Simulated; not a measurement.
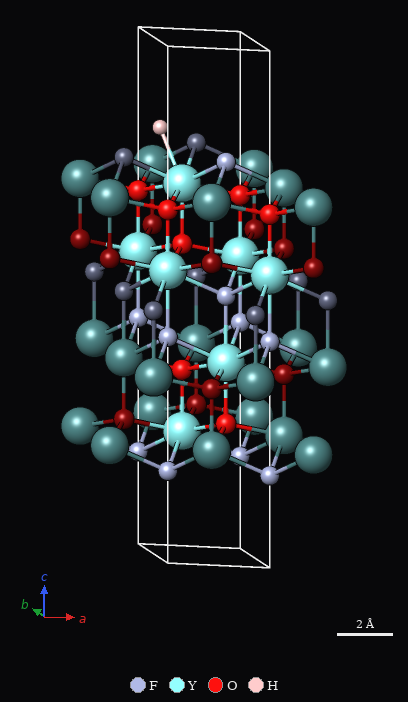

Figure 1. The input geometry (ball-and-stick view of the cell of the calculation, with the vacuum cut short, seen slightly off an axis; neighbours outside the cell are drawn fainter). An atom can appear more than once, as a periodic image.

**Geometry relaxation, with input and output: Y4HO4F4 (part 1 of 3)**

Y4HO4F4 (slab, 13 atoms in the cell), computed with DFT PBE, scalar-relativistic, plane waves, PAW, spin-polarised.

The structure derives from an entry of the Crystallography Open Database. The input holds or restrains some coordinates. It belongs to a series of runs on one base structure; here: H put at a bridge F-F site.

What the program printed:
```
Engine: dft, x86_64-unknown-linux-gnu
Pseudopotentials: kind: paw
Pseudopotential: F, paw, valence charge 7, recommended cutoff 420 eV (normal), F.paw
Pseudopotential: Y, paw, valence charge 11, recommended cutoff 420 eV (normal), Y.paw
Pseudopotential: O, paw, valence charge 6, recommended cutoff 420 eV (normal), O.paw
Pseudopotential: H, paw, valence charge 1, recommended cutoff 420 eV (normal), H.paw
Functional definition: PBE
  parameter kappa = 0.804
  parameter beta = 0.06672455060314922
  exchange = pbe_x(kappa = kappa, mu = beta*pi^2/3)
  correlation = pbe_c(beta = beta)
Crystal: 13 atoms, lattice volume = 383.257 Å³
Basis set: ecut = 420 eV, 7493 PW (Γ), exchange–correlation on 54×54×432 points (8 copies of the dense FFT grid, shifted against one another)
Bands: 62, of which v1, the nominal top of the filled ones, is band 49 counted from 1 (48 counted from 0)
Symmetry: 2 space group operations
k-points: 25 of 81 (time reversal used)
Non-local potential: F, projectors of the file, l = 0: 2, l = 1: 2, l = 2: 1
Non-local potential: Y, projectors of the file, l = 0: 3, l = 1: 2, l = 2: 2, l = 3: 1
Non-local potential: O, projectors of the file, l = 0: 2, l = 1: 2, l = 2: 1
Non-local potential: H, projectors of the file, l = 0: 2, l = 1: 1
PAW form: soft (Blöchl's): semilocal exchange-correlation on the pseudo side does not see the compensation charge
PAW one-centre angular grid: F, 110 points (default); XC on 64 Gauss nodes
PAW one-centre angular grid: Y, 590 points (default); XC on 64 Gauss nodes
PAW one-centre angular grid: O, 110 points (default); XC on 64 Gauss nodes
PAW one-centre angular grid: H, 110 points (default); XC on 64 Gauss nodes
Initial density: superposition of atomic densities (neutral atoms: chi_scale 0, normalization atom)
Starting moments: Σ|m| = 1 μB on 1 of 13 sites
Initial wavefunctions: pseudopotential atomic-orbital guess
Functional: x = pbe(κ = 0.804, μ = 0.2195149727645171), c = pbe(β = 0.06672455060314922)
SCF iter   1: F=—  HF=-20948.907171 eV  |F-HF|=—  |Δ(HF+E_count)|=         —  Δρ=5.06e-2 (↑5.06e-2 ↓4.99e-2)  dr2=4.48e1  dr2_m=1.85e-2  M=1.000 μB ∫|m|=1.003 μB  β_m=1.00  ethr=3.10e-3  p=0.000 e·Å  D=5.76e-7 V/Å  ΔV_dip=-0.00 eV  dr2_dipole=2.01e-3  V_vac-E_F(+/−)=7.69/7.69 eV  ⟨swp⟩=7.0  Hψ=13680  notcnv=0  defer=47
efield: sawtooth ramp at fractional position 0.9609 (placed from the atoms, in the widest stretch of the axis that holds none; the zero of the levels goes with the place), width 0.0400; the density the first Hamiltonian is built on has a dipole p = 0.000 e·Å; the dipole correction subtracts the counter field D = 5.76e-7 V/Å, which shifts the + side's vacuum level by -0.00 eV against the − side's; the planar-averaged density in the ramp window peaks in size at 1.8e-6 e/Å³
preconditioner: auto → Resta (q_TF=auto, 2.170 Å⁻¹)  ε∞=2.0  [insulator: Δε(μ)=2.229 eV  Ē_g=18.081 eV  σ=0.050 eV  W_gap=1.00  n_scr=86 (ndim 8)  ℏωp=17.9 eV  f_vac=0.525  D(μ)=0.00/eV (n_scr^D=0)  ε∞_Penn≈2.0  vacuum switching on, ρ_ref=2.4e-2 e/Å³]
spin=Collinear: Resta preconditioning applied to the charge; magnetization (m = ρ↑ − ρ↓) channel mixes plain (no charge-response kernel on spin).
SCF iter   2: F=—  HF=-20937.158014 eV  |F-HF|=—  |Δ(HF+E_count)|=    1.17e1  Δρ=1.49e-2 (↑1.49e-2 ↓1.47e-2)  dr2=4.92e0  dr2_m=3.35e-3  M=1.000 μB ∫|m|=1.024 μB  β_m=1.00  ethr=3.10e-3  p=0.011 e·Å  D=5.33e-3 V/Å  ΔV_dip=-0.16 eV  dr2_dipole=1.86e-4  V_vac-E_F(+/−)=6.64/6.80 eV  ⟨swp⟩=3.2  Hψ=6686  notcnv=0  defer=337  κ⁻¹=1.0e0(r=1)
SCF iter   3: F=—  HF=-20936.190509 eV  |F-HF|=—  |Δ(HF+E_count)|=   9.68e-1  Δρ=1.11e-2 (↑1.09e-2 ↓1.11e-2)  dr2=9.91e-1  dr2_m=2.27e-3  M=1.000 μB ∫|m|=1.013 μB  β_m=1.00  ethr=3.10e-3  p=0.015 e·Å  D=6.85e-3 V/Å  ΔV_dip=-0.21 eV  dr2_dipole=1.72e-4  V_vac-E_F(+/−)=6.00/6.20 eV  ⟨swp⟩=2.8  Hψ=5230  notcnv=0  defer=335  κ⁻¹=9.4e-3(r=2)
SCF iter   4: F=—  HF=-20936.130153 eV  |F-HF|=—  |Δ(HF+E_count)|=   6.04e-2  Δρ=3.33e-3 (↑3.33e-3 ↓3.20e-3)  dr2=2.18e-1  dr2_m=4.30e-4  M=1.000 μB ∫|m|=1.013 μB  β_m=1.00  ethr=1.02e-3  p=-0.001 e·Å  D=-4.74e-4 V/Å  ΔV_dip=0.01 eV  dr2_dipole=1.17e-5  V_vac-E_F(+/−)=5.54/5.53 eV  ⟨swp⟩=3.7  Hψ=5210  notcnv=0  defer=335  κ⁻¹=5.2e-4(r=3)
SCF iter   5: F=—  HF=-20936.139645 eV  |F-HF|=—  |Δ(HF+E_count)|=   9.49e-3  Δρ=2.02e-3 (↑1.85e-3 ↓2.02e-3)  dr2=7.18e-2  dr2_m=2.60e-4  M=1.000 μB ∫|m|=1.014 μB  β_m=1.20  ethr=2.25e-4  p=-0.007 e·Å  D=-3.10e-3 V/Å  ΔV_dip=0.09 eV  dr2_dipole=1.58e-4  V_vac-E_F(+/−)=5.29/5.20 eV  ⟨swp⟩=4.9  Hψ=5228  notcnv=0  defer=336
Mixer restart at iter 5: flushing history
spin-set hold released at iteration 5 (site moments contracting): the magnetisation degrees of freedom join the quasi-Newton model from the next iteration; the mixer history was flushed
SCF iter   6: F=—  HF=-20936.126029 eV  |F-HF|=—  |Δ(HF+E_count)|=   1.36e-2  Δρ=6.95e-4 (↑6.95e-4 ↓6.90e-4)  dr2=6.49e-3  dr2_m=7.50e-6  M=1.000 μB ∫|m|=1.015 μB  β_m=0.33  ethr=7.40e-5  p=-0.011 e·Å  D=-5.19e-3 V/Å  ΔV_dip=0.16 eV  dr2_dipole=2.20e-5  V_vac-E_F(+/−)=5.36/5.21 eV  ⟨swp⟩=2.8  Hψ=4549  notcnv=0  defer=334
density mixer auto → msr1: gapped (density of states about μ 0.03 of a free-electron gas's, 86 screened modes)
SCF iter   7: F=—  HF=-20936.126748 eV  |F-HF|=—  |Δ(HF+E_count)|=   7.19e-4  Δρ=4.42e-4 (↑4.40e-4 ↓4.42e-4)  dr2=1.99e-3  dr2_m=1.75e-5  M=1.000 μB ∫|m|=1.015 μB  β_m=0.55  ethr=6.69e-6  p=-0.013 e·Å  D=-6.25e-3 V/Å  ΔV_dip=0.19 eV  dr2_dipole=6.34e-6  V_vac-E_F(+/−)=5.41/5.22 eV  ⟨swp⟩=2.1  Hψ=4184  notcnv=0  defer=332
SCF iter   8: F=—  HF=-20936.128046 eV  |F-HF|=—  |Δ(HF+E_count)|=   1.30e-3  Δρ=1.43e-4 (↑1.25e-4 ↓1.43e-4)  dr2=1.83e-4  dr2_m=8.61e-6  M=1.000 μB ∫|m|=1.016 μB  β_m=0.53  ethr=2.05e-6  p=-0.016 e·Å  D=-7.61e-3 V/Å  ΔV_dip=0.23 eV  dr2_dipole=1.12e-7  V_vac-E_F(+/−)=5.46/5.23 eV  ⟨swp⟩=2.3  Hψ=5032  notcnv=0  defer=332
SCF iter   9: F=—  HF=-20936.128126 eV  |F-HF|=—  |Δ(HF+E_count)|=   7.98e-5  Δρ=6.10e-5 (↑6.10e-5 ↓4.38e-5)  dr2=2.68e-5  dr2_m=3.06e-6  M=1.000 μB ∫|m|=1.016 μB  β_m=0.64  ethr=1.88e-7  p=-0.016 e·Å  D=-7.61e-3 V/Å  ΔV_dip=0.23 eV  dr2_dipole=1.88e-9  V_vac-E_F(+/−)=5.47/5.24 eV  ⟨swp⟩=2.1  Hψ=4989  notcnv=0  defer=332
iter 10 did not close the SCF: its close was put off for a magnetic moment that had not settled (scf_convergence_deferred on its scf_iter line)
SCF iter  10: F=-20936.128160 eV  HF=-20936.128161 eV  |F-HF|=6.84e-7  |Δ(HF+E_count)|=   3.44e-5  Δρ=2.62e-5 (↑1.65e-5 ↓2.62e-5)  dr2=5.02e-6  dr2_m=4.35e-7  M=1.000 μB ∫|m|=1.016 μB  β_m=0.63  ethr=2.32e-8  p=-0.016 e·Å  D=-7.59e-3 V/Å  ΔV_dip=0.23 eV  dr2_dipole=9.96e-9  V_vac-E_F(+/−)=5.47/5.24 eV  ⟨swp⟩=32.4  Hψ=35964  notcnv=0
SCF iter  11: F=-20936.128162 eV  HF=-20936.128163 eV  |F-HF|=6.52e-7  |Δ(HF+E_count)|=   1.98e-6  Δρ=1.15e-5 (↑1.15e-5 ↓8.77e-6)  dr2=1.08e-6  dr2_m=5.26e-8  M=1.000 μB ∫|m|=1.016 μB  ethr=5.17e-9  p=-0.016 e·Å  D=-7.56e-3 V/Å  ΔV_dip=0.23 eV  dr2_dipole=8.52e-9  V_vac-E_F(+/−)=5.47/5.24 eV  ⟨swp⟩=12.4  Hψ=24749  notcnv=0
SCF 1 converged in 11 iterations: F = -20936.128162 eV  dr2 = 1.08e-6
  greatest PAW one-centre occupation: 0.993 electrons in one spin orbital (limit 2), on the Y atom at site 10 (counted from 0), in its partial waves of l = 0
relax step   1: F+E_penalty+E_count = -20936.12816192 eV  Δ(F+E_penalty+E_count) = +0.000e0 eV  max|allowed force component| = 7.281e-1 eV/Å  Δτ_max = 0.0000 Å  (11 SCF iters, dr2 threshold 2.25e-5 eV, accepted)
Initial density: handed on by an earlier stage of this run
Starting moments: Σ|m| = 1 μB on 1 of 13 sites; this step starts from the density that it was given
Initial wavefunctions: those handed on with the density
iter 1 solved again at ethr=3.10e-5 eV; its pass at ethr=3.10e-3 eV (dr2=3.01e-2 eV) is discarded
SCF iter   1: F=—  HF=-20936.251886 eV  |F-HF|=—  |Δ(HF+E_count)|=         —  Δρ=1.78e-3 (↑1.78e-3 ↓1.54e-3)  dr2=2.99e-2  dr2_m=2.62e-3  M=1.000 μB ∫|m|=1.018 μB  β_m=1.20  ethr=3.10e-5  p=-0.016 e·Å  D=-7.56e-3 V/Å  ΔV_dip=0.23 eV  dr2_dipole=1.51e-6  V_vac-E_F(+/−)=5.39/5.16 eV  ⟨swp⟩=2.0  Hψ=9742  notcnv=0  defer=323
efield: sawtooth ramp at fractional position 0.9609 (handed on by an earlier solve), width 0.0400; the density the first Hamiltonian is built on has a dipole p = -0.016 e·Å; the dipole correction subtracts the counter field D = -7.56e-3 V/Å, which shifts the + side's vacuum level by +0.23 eV against the − side's; the planar-averaged density in the ramp window peaks in size at 1.2e-6 e/Å³
preconditioner: auto → Resta (q_TF=auto, 2.170 Å⁻¹)  ε∞=2.2  [insulator: Δε(μ)=2.458 eV  Ē_g=16.504 eV  σ=0.050 eV  W_gap=1.00  n_scr=86 (ndim 8)  ℏωp=17.9 eV  f_vac=0.546  D(μ)=0.00/eV (n_scr^D=0)  ε∞_Penn≈2.2  vacuum switching on, ρ_ref=2.0e-2 e/Å³]
spin=Collinear: Resta preconditioning applied to the charge; magnetization (m = ρ↑ − ρ↓) channel mixes plain (no charge-response kernel on spin).
SCF iter   2: F=—  HF=-20936.237280 eV  |F-HF|=—  |Δ(HF+E_count)|=   1.46e-2  Δρ=1.09e-3 (↑9.56e-4 ↓1.09e-3)  dr2=1.47e-2  dr2_m=1.04e-4  M=1.000 μB ∫|m|=1.014 μB  β_m=1.20  ethr=3.09e-5  p=-0.016 e·Å  D=-7.74e-3 V/Å  ΔV_dip=0.23 eV  dr2_dipole=2.28e-6  V_vac-E_F(+/−)=5.25/5.02 eV  ⟨swp⟩=3.0  Hψ=4815  notcnv=0  defer=323  κ⁻¹=1.0e0(r=1)
density mixer auto → broyden: gapped, where msr1 would fit the directions that read negative (density of states about μ 0.01 of a free-electron gas's, 86 screened modes)
SCF iter   3: F=—  HF=-20936.247708 eV  |F-HF|=—  |Δ(HF+E_count)|=   1.04e-2  Δρ=6.16e-4 (↑4.98e-4 ↓6.16e-4)  dr2=2.86e-3  dr2_m=1.78e-4  M=1.000 μB ∫|m|=1.013 μB  β_m=1.20  ethr=1.51e-5  p=-0.016 e·Å  D=-7.67e-3 V/Å  ΔV_dip=0.23 eV  dr2_dipole=2.90e-5  V_vac-E_F(+/−)=5.32/5.08 eV  ⟨swp⟩=2.5  Hψ=4893  notcnv=0  defer=324  κ⁻¹=1.7e-1(r=2)
SCF iter   4: F=—  HF=-20936.250052 eV  |F-HF|=—  |Δ(HF+E_count)|=   2.34e-3  Δρ=2.74e-4 (↑2.63e-4 ↓2.74e-4)  dr2=8.57e-4  dr2_m=1.72e-6  M=1.000 μB ∫|m|=1.013 μB  β_m=1.20  ethr=2.95e-6  p=-0.018 e·Å  D=-8.69e-3 V/Å  ΔV_dip=0.26 eV  dr2_dipole=2.99e-5  V_vac-E_F(+/−)=5.38/5.11 eV  ⟨swp⟩=2.5  Hψ=4658  notcnv=0  defer=323  κ⁻¹=6.4e-2(r=3)
SCF iter   5: F=—  HF=-20936.251648 eV  |F-HF|=—  |Δ(HF+E_count)|=   1.60e-3  Δρ=9.44e-5 (↑8.87e-5 ↓9.44e-5)  dr2=9.94e-5  dr2_m=9.23e-7  M=1.000 μB ∫|m|=1.013 μB  β_m=1.20  ethr=8.83e-7  p=-0.022 e·Å  D=-1.02e-2 V/Å  ΔV_dip=0.31 eV  dr2_dipole=5.11e-6  V_vac-E_F(+/−)=5.41/5.10 eV  ⟨swp⟩=2.4  Hψ=5031  notcnv=0  defer=322  κ⁻¹=1.0e-2(r=4)
SCF iter   6: F=—  HF=-20936.251762 eV  |F-HF|=—  |Δ(HF+E_count)|=   1.14e-4  Δρ=4.67e-5 (↑4.28e-5 ↓4.67e-5)  dr2=2.01e-5  dr2_m=2.13e-7  M=1.000 μB ∫|m|=1.013 μB  β_m=1.20  ethr=3.42e-8  p=-0.023 e·Å  D=-1.08e-2 V/Å  ΔV_dip=0.33 eV  dr2_dipole=2.37e-7  V_vac-E_F(+/−)=5.42/5.10 eV  ⟨swp⟩=26.4  Hψ=34612  notcnv=0  κ⁻¹=1.3e-3(r=5)
SCF iter   7: F=-20936.251785 eV  HF=-20936.251778 eV  |F-HF|=7.50e-6  |Δ(HF+E_count)|=   1.54e-5  Δρ=1.98e-5 (↑1.92e-5 ↓1.98e-5)  dr2=3.71e-6  dr2_m=8.50e-8  M=1.000 μB ∫|m|=1.013 μB  ethr=2.07e-8  p=-0.023 e·Å  D=-1.11e-2 V/Å  ΔV_dip=0.34 eV  dr2_dipole=1.54e-8  V_vac-E_F(+/−)=5.43/5.09 eV  ⟨swp⟩=15.9  Hψ=26550  notcnv=0
SCF 2 converged in 7 iterations: F = -20936.251785 eV  dr2 = 3.71e-6
  greatest PAW one-centre occupation: 0.993 electrons in one spin orbital (limit 2), on the Y atom at site 7 (counted from 0), in its partial waves of l = 0
relax step   2: F+E_penalty+E_count = -20936.25178504 eV  Δ(F+E_penalty+E_count) = -1.236e-1 eV  max|allowed force component| = 3.639e-1 eV/Å  Δτ_max = 0.1949 Å  (7 SCF iters, dr2 threshold 3.31e-5 eV, accepted)
[... from here on the SCF iterations and repeated set-up lines of each step are left out, up to the last step ...]
SCF 3 converged in 9 iterations: F = -20936.310461 eV  dr2 = 1.20e-7
relax step   3: F+E_penalty+E_count = -20936.31046079 eV  Δ(F+E_penalty+E_count) = -5.868e-2 eV  max|allowed force component| = 3.416e-1 eV/Å  Δτ_max = 0.1949 Å  (9 SCF iters, dr2 threshold 8.28e-6 eV, accepted)
SCF 4 converged in 7 iterations: F = -20936.349190 eV  dr2 = 2.93e-6
relax step   4: F+E_penalty+E_count = -20936.34919049 eV  Δ(F+E_penalty+E_count) = -3.873e-2 eV  max|allowed force component| = 1.508e-1 eV/Å  Δτ_max = 0.1942 Å  (7 SCF iters, dr2 threshold 2.92e-5 eV, accepted)
SCF 5 converged in 9 iterations: F = -20936.373403 eV  dr2 = 3.40e-8
relax step   5: F+E_penalty+E_count = -20936.37340282 eV  Δ(F+E_penalty+E_count) = -2.421e-2 eV  max|allowed force component| = 9.961e-2 eV/Å  Δτ_max = 0.1941 Å  (9 SCF iters, dr2 threshold 4.43e-6 eV, accepted)
SCF 6 converged in 10 iterations: F = -20936.389103 eV  dr2 = 6.72e-9
relax step   6: F+E_penalty+E_count = -20936.38910296 eV  Δ(F+E_penalty+E_count) = -1.570e-2 eV  max|allowed force component| = 1.062e-1 eV/Å  Δτ_max = 0.2000 Å  (10 SCF iters, dr2 threshold 1.93e-6 eV, accepted)
SCF 7 converged in 9 iterations: F = -20936.399810 eV  dr2 = 3.28e-8
relax step   7: F+E_penalty+E_count = -20936.39981039 eV  Δ(F+E_penalty+E_count) = -1.071e-2 eV  max|allowed force component| = 5.115e-2 eV/Å  Δτ_max = 0.1932 Å  (9 SCF iters, dr2 threshold 4.92e-6 eV, accepted)
SCF 8 converged in 10 iterations: F = -20936.406619 eV  dr2 = 2.03e-9
relax step   8: F+E_penalty+E_count = -20936.40661871 eV  Δ(F+E_penalty+E_count) = -6.808e-3 eV  max|allowed force component| = 2.573e-2 eV/Å  Δτ_max = 0.1939 Å  (10 SCF iters, accepted)
SCF 9 converged in 11 iterations: F = -20936.410492 eV  dr2 = 2.87e-10
relax step   9: F+E_penalty+E_count = -20936.41049152 eV  Δ(F+E_penalty+E_count) = -3.873e-3 eV  max|allowed force component| = 6.085e-2 eV/Å  Δτ_max = 0.1961 Å  (11 SCF iters, accepted)
SCF 10 converged in 10 iterations: F = -20936.412914 eV  dr2 = 1.52e-9
relax step  10: F+E_penalty+E_count = -20936.41291366 eV  Δ(F+E_penalty+E_count) = -2.422e-3 eV  max|allowed force component| = 5.326e-2 eV/Å  Δτ_max = 0.1940 Å  (10 SCF iters, dr2 threshold 9.37e-7 eV, accepted)
SCF 11 converged in 10 iterations: F = -20936.414096 eV  dr2 = 8.74e-10
relax step  11: F+E_penalty+E_count = -20936.41409626 eV  Δ(F+E_penalty+E_count) = -1.183e-3 eV  max|allowed force component| = 2.539e-2 eV/Å  Δτ_max = 0.1945 Å  (10 SCF iters, dr2 threshold 2.17e-6 eV, accepted)
SCF 12 converged in 2 iterations: F = -20936.414096 eV  dr2 = 4.18e-10
relax step  12: F+E_penalty+E_count = -20936.41409626 eV  Δ(F+E_penalty+E_count) = -1.557e-9 eV  max|allowed force component| = 2.539e-2 eV/Å  Δτ_max = 0.0000 Å  (2 SCF iters, accepted)
SCF 13 converged in 12 iterations: F = -20936.414472 eV  dr2 = 2.52e-11
relax step  13: F+E_penalty+E_count = -20936.41447202 eV  Δ(F+E_penalty+E_count) = -3.758e-4 eV  max|allowed force component| = 2.197e-2 eV/Å  Δτ_max = 0.1910 Å  (12 SCF iters, accepted)
```

The PBE relaxation behind this (13 atoms in its input) took 13 min (wall time) on 2 threads of Intel Xeon Platinum 8559C (Emerald Rapids), with a peak memory of 1.3 GiB. Launch command: `dft run input.yaml --threads 2 --pin off --max-ram 5120MiB --backend cpu --events-out ev --progress --plain --runs-dir out`. The host was shared, so the time is rough. The program was a development build.
